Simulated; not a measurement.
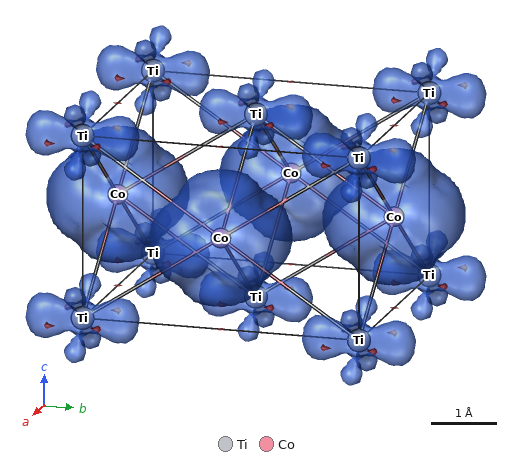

TiCo. Isosurfaces of the magnetisation density (up minus down) at +0.008 (blue) and −0.008 e/Å³ (red), seen slightly off an axis. Sticks mark near contacts.

Space group Cmmm; a structure from a database of computed crystals, not necessarily the ambient phase; changed on purpose from its base cell (strain -0.1500 x Voigt [0, 0, 0, 0, 1, 0], atoms carried along); computed pressure about 2 GPa in this cell; spin-polarised.

All numbers below come from DFT PBEsol, scalar-relativistic, plane waves, PAW.

Core electrons are frozen (PAW), and the valence fields are smoothed inside the atomic spheres.

```xyz
4
Lattice="-2.7181 0.0000 -2.7181 -3.1589 0.0000 3.1589 0.0000 2.9385 0.0000" Properties=species:S:1:pos:R:3 pbc="T T T"
Ti   -2.9385    0.0000    0.2204
Ti    0.0000    0.0000    0.0000
Co   -1.3591    1.4693   -1.3591
Co   -1.5794    1.4693    1.5794
```

Which atoms carry the moments, and with what signs?

Answer. The largest spin moments sit on Co: +0.5 μB (×2) in one cell of 4 atoms: parallel main moments, as they must be, since the calculation's own cell holds one magnetic site. The cell of the calculation (2 atoms) carries 0.5 μB of net spin moment.

The PBEsol single point behind this (2 atoms in its input) needed 87 s of wall time on one thread of Intel Xeon 6975P-C (Granite Rapids), with a peak memory of 1.2 GiB. Launch command: `dft run input.yaml --threads 1 --pin off --max-ram 2560MiB --backend cpu --events-out ev --progress --plain --runs-dir out`. The host was shared with other jobs. The program was a development build.
